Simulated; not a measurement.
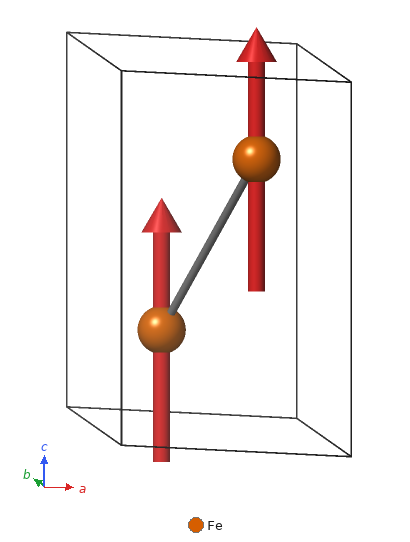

Ball-and-stick representation of a periodic structure, projected slightly off an axis. The frame is the simulation cell; atoms at its boundary are shown with their periodic copies. Arrows are the site magnetic moments above 0.25 μB; longer means larger, and red and blue are up and down (without spin-orbit coupling the axis itself is arbitrary).

This is the state reached for Fe. Computational set-up: DFT PBEsol, scalar-relativistic, plane waves, PAW, cutoff 420 eV, an 18×18×10 sampling of the Brillouin zone, Gaussian smearing of 0.1 eV, collinear spins.

What is the magnetic arrangement?

Answer. Ferromagnetic (within this cell). Site moments: 2 Fe +2.7 μB. The net spin moment of the whole cell is 5.3 μB.

Its origin is a structure as deposited in the Crystallography Open Database, with elements exchanged, so it need not be a known form of the compound. The cell was then strained or its atoms displaced on purpose. The program was used for an electronic-structure calculation on it.

At this level of theory the cell isn't at rest (stretched, at -17 GPa), so its distances can differ from those at equilibrium, the more so the softer the solid, and its magnetic state may change on relaxation.

Cost: the PBEsol single point behind this (2 atoms in its input) needed 16 s of wall time on one thread (processor not recorded). The program was a development build.
